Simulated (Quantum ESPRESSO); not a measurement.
## Energy of AlPt along an even scaling of the cell

System: AlPt (Pm-3m, 2 atoms in the cell).
Method: Kohn-Sham DFT of a periodic cell, PBE, SSSP 1.3 efficiency PBE, no spin polarisation (Quantum ESPRESSO 7.5).

The 7 runs differ only in the geometry, by an even scaling of the cell at fixed fractional positions. The structure derives from a Materials Project entry.

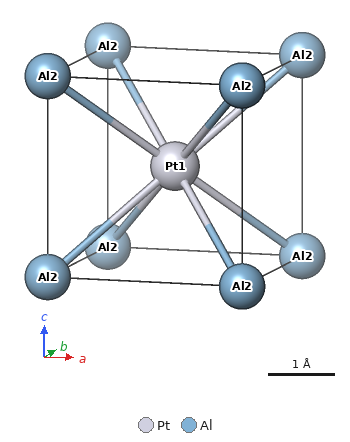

Figure 1. The structure of run 4 (ball-and-stick view of the cell of the calculation, seen slightly off an axis; atoms are numbered from 1 in the order of the input).

### Input of run 4
```
&CONTROL
  calculation = 'scf'
  prefix = 'pwscf'
  outdir = './tmp'
  pseudo_dir = './pseudo'
  tprnfor = .true.
  tstress = .true.
  disk_io = 'nowf'
/
&SYSTEM
  ibrav = 0
  nat = 2
  ntyp = 2
  ecutwfc = 55
  ecutrho = 440
  nbnd = 16
  occupations = 'smearing'
  smearing = 'fd'
  degauss = 0.00367493
/
&ELECTRONS
  conv_thr = 4d-10
  electron_maxstep = 120
  mixing_beta = 0.5
/
ATOMIC_SPECIES
Pt   195.0840 pt_pbe_v1.4.uspp.F.UPF
Al    26.9815 Al.pbe-n-kjpaw_psl.1.0.0.UPF
CELL_PARAMETERS angstrom
   3.0915460000    0.0000000000    0.0000000000
   0.0000000000    3.0915460000    0.0000000000
   0.0000000000    0.0000000000    3.0915460000
ATOMIC_POSITIONS crystal
Pt     0.5000000000    0.5000000000    0.5000000000
Al     0.0000000000    0.0000000000    0.0000000000
K_POINTS automatic
9 9 9 0 0 0
```

Command:
```bash
OMP_NUM_THREADS=1 pw.x -in pw.in > pw.out
```

Lattice vectors (Å) and fractional positions of run 4:
```
   3.091546    0.000000    0.000000
   0.000000    3.091546    0.000000
   0.000000    0.000000    3.091546
Pt  0.500000  0.500000  0.500000
Al  0.000000  0.000000  0.000000
```

Run 3 differs from it as follows:
```diff
-   3.0915460000    0.0000000000    0.0000000000
-   0.0000000000    3.0915460000    0.0000000000
-   0.0000000000    0.0000000000    3.0915460000
+   3.0707967439    0.0000000000    0.0000000000
+   0.0000000000    3.0707967439    0.0000000000
+   0.0000000000    0.0000000000    3.0707967439
```

### Results, with one run withheld

| run | volume per atom (Å³) | free energy per atom, from the lowest run given (meV) | pressure (GPa) |
| --- | --- | --- | --- |
| 1 | 13.888 | 31.71 | 12.59 |
| 2 | 14.183 | 12.90 | 7.68 |
| 3 | 14.478 | ? | ? |
| 4 | 14.774 | 0.00 | −0.59 |
| 5 | 15.069 | 4.15 | −4.06 |
| 6 | 15.365 | 14.36 | −7.14 |
| 7 | 15.660 | 29.93 | −9.89 |

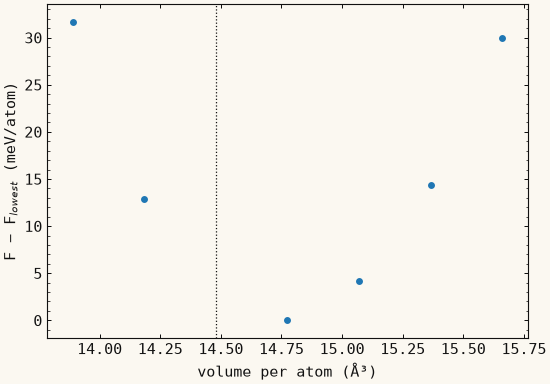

Figure 2. Free energy per atom of the runs given; the dotted line marks run 3.

Estimate the energy of run 3 from the others.

A cubic polynomial in V^(−2/3) (the Birch–Murnaghan form), fitted to the 6 runs given, misses them by at most 0.01 meV per atom. With x = V^(−2/3) − 0.16588 Å⁻², it reads F = 0.1121 − 690.48 x + 6.9384e+05 x² + 1.6749e+06 x³ (meV per atom). At run 3 it gives 2.64 meV per atom, and the run itself gives 2.64. The slope of the fit gives a pressure −dF/dV of 3.42 GPa there, and the run prints 3.31 GPa. The two needn't agree exactly: the fit is approximate, and the printed stress carries an error of its own. The fit has its minimum at 14.735 Å³ per atom, where V d²F/dV² gives 186 GPa: the bulk modulus at this level, since symmetry fixes the shape and the positions.

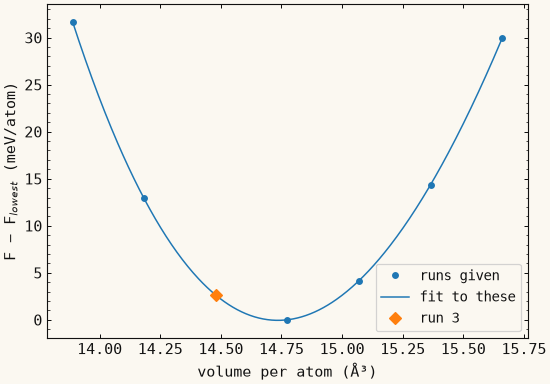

Figure 3. The fit and the withheld run.

### Some lines of the output (run 3)
```
[...]
     total energy              =    -249.46309519 Ry
     total energy              =    -250.19274325 Ry
     total energy              =    -250.32315000 Ry
     total energy              =    -250.33041183 Ry
     total energy              =    -250.33369902 Ry
     total energy              =    -250.33377669 Ry
     total energy              =    -250.33377944 Ry
     total energy              =    -250.33377949 Ry
     total energy              =    -250.33377950 Ry
     the Fermi energy is    16.8751 ev
!    total energy              =    -250.33377950 Ry
     The total energy is F=E-TS. E is the sum of the following terms:
     Computing stress (Cartesian axis) and pressure
          total   stress  (Ry/bohr**3)                   (kbar)     P=       33.12
```

Notes on the run: negative rho. Spin–orbit coupling is left out, which matters for Pt.

Cost: 7 timed runs behind this (PBE single point; inputs of 2 atoms) took 20 to 21 s of wall time each (median 20 s), on one thread of Arm Neoverse V1. The hosts were shared with other jobs.
